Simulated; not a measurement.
System: SiO₂, space group I-42d (No. 122), 6 atoms in the primitive cell. The cell is scaled at fixed shape and fractional positions. At 14.96 Å³/atom, a = 4.955 Å, c = 7.311 Å (tetragonal axes). Level of theory: PBE, built-in PAW, no spin polarisation, no spin-orbit coupling, 8×8×8 k mesh, 420 eV cutoff.

At 14.96 Å³/atom the lowest conduction levels at the points plotted lie 5.92 eV (Γ), 8.24 eV (N), 8.93 eV (Z) and 9.15 eV (X) above the valence top at Γ.

**How does each level move from 14.06 Å³/atom to 15.85 Å³/atom?**

Γ falls by 0.68 eV, N falls by 1.15 eV, Z falls by 0.68 eV and X falls by 0.76 eV. Straight lines against ln V have slopes of −5.6 eV at Γ, −9.6 eV at N, −5.6 eV at Z and −6.3 eV at X. The points bend away from straight lines by up to 0.03 eV, so these are means over the range. The lowest is the one at Γ, over the whole range, so among these points the gap stays direct.

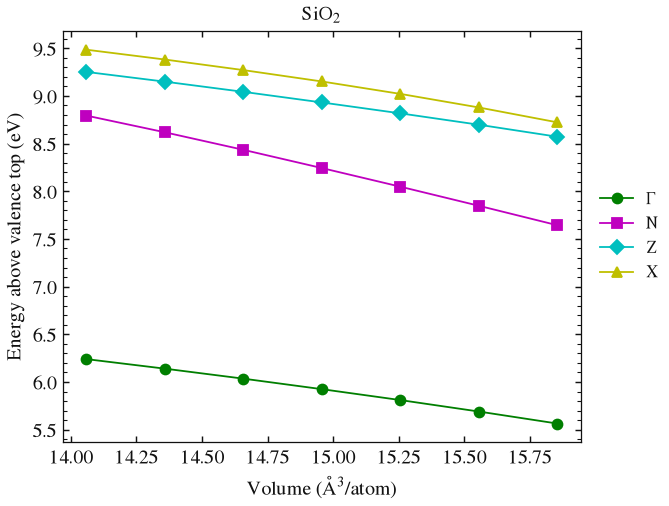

Lowest conduction level at each named k point, counted from the valence-band top at Γ. In reduced coordinates of the cell that was run, N is (0, 0.5, 0), Z is (0.5, 0.5, −0.5) and X is (0, 0, 0.5).

| volume | Γ (eV) | N (eV) | Z (eV) | X (eV) |
| --- | --- | --- | --- | --- |
| 14.06 Å³/atom | 6.24 | 8.79 | 9.25 | 9.48 |
| 14.36 Å³/atom | 6.14 | 8.62 | 9.15 | 9.38 |
| 14.66 Å³/atom | 6.03 | 8.43 | 9.04 | 9.27 |
| 14.96 Å³/atom | 5.92 | 8.24 | 8.93 | 9.15 |
| 15.26 Å³/atom | 5.81 | 8.05 | 8.82 | 9.02 |
| 15.55 Å³/atom | 5.69 | 7.85 | 8.70 | 8.88 |
| 15.85 Å³/atom | 5.56 | 7.64 | 8.57 | 8.72 |

LDA, GGA and most meta-GGA functionals understate gaps. The usual form of SiO2 is α-quartz.

Run times: 7 timed runs behind this (PBE single point; inputs of 6 atoms) took 4.7 to 7.7 s of wall time each (median 5.5 s), on 2 threads of AMD EPYC 7R43 (Zen 3). Launch command: `dft run input.yaml --threads 2 --pin off --max-ram 5120MiB --backend cpu --events-out ev --progress --plain --runs-dir out`. The hosts were shared, so the times are rough. The program was a development build.
